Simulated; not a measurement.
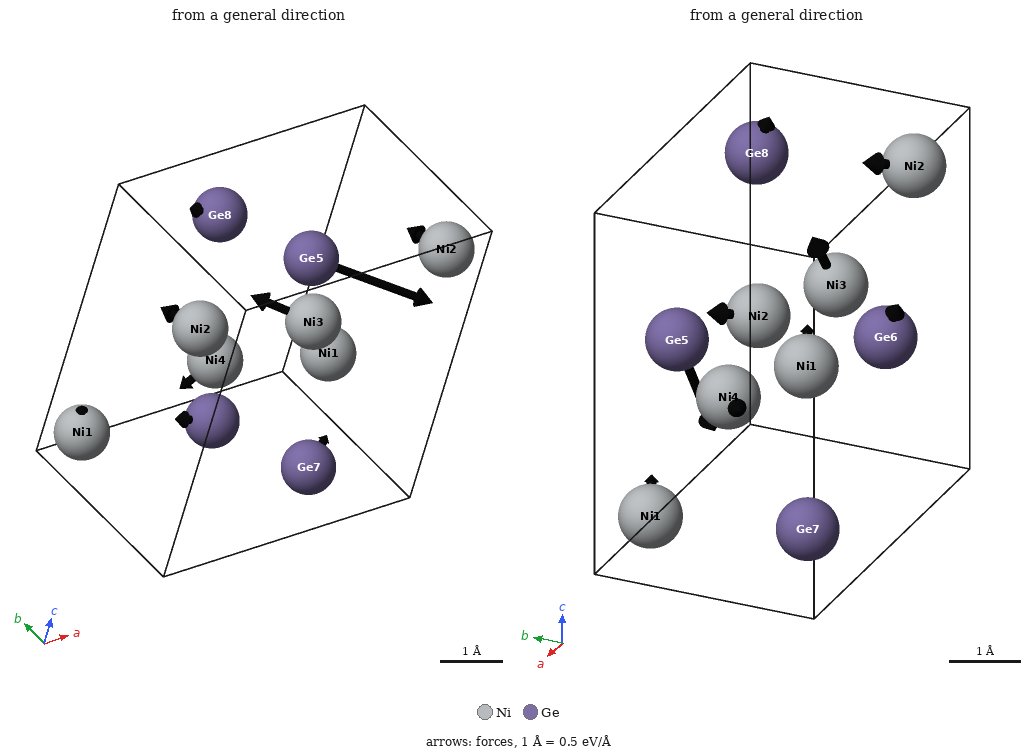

Shown here is a spheres-only view of the crystal, taken from two general directions. One simulation cell is framed, with atoms on its boundary repeated. The arrows are the computed forces on the atoms.

System: NiGe. The calculation used DFT PBEsol, scalar-relativistic, plane waves, PAW, with a cutoff energy of 420 eV, an 8×12×8 sampling of the Brillouin zone, Gaussian smearing of 0.15 eV, no spin polarisation (a spin-restricted run, not always the ground state).

### Has this structure been optimised to equilibrium?

No. The atoms still feel forces of up to about 0.89 eV/Å, far above a usual threshold of 0.01 to 0.03 eV/Å.

### Find the atom with the largest force.

Ge5, about 0.89 eV/Å.

Starting structure: a structure as deposited in the Crystallography Open Database. The cell was then strained or its atoms displaced on purpose. A calculation with the program used it as input.

Cost: the PBEsol single point behind this (8 atoms in its input) took 46 s of wall time on 2 threads of AMD EPYC 9R45 (Zen 5), with a peak memory of 2.2 GiB. The host was shared with other jobs. The program was a development build.
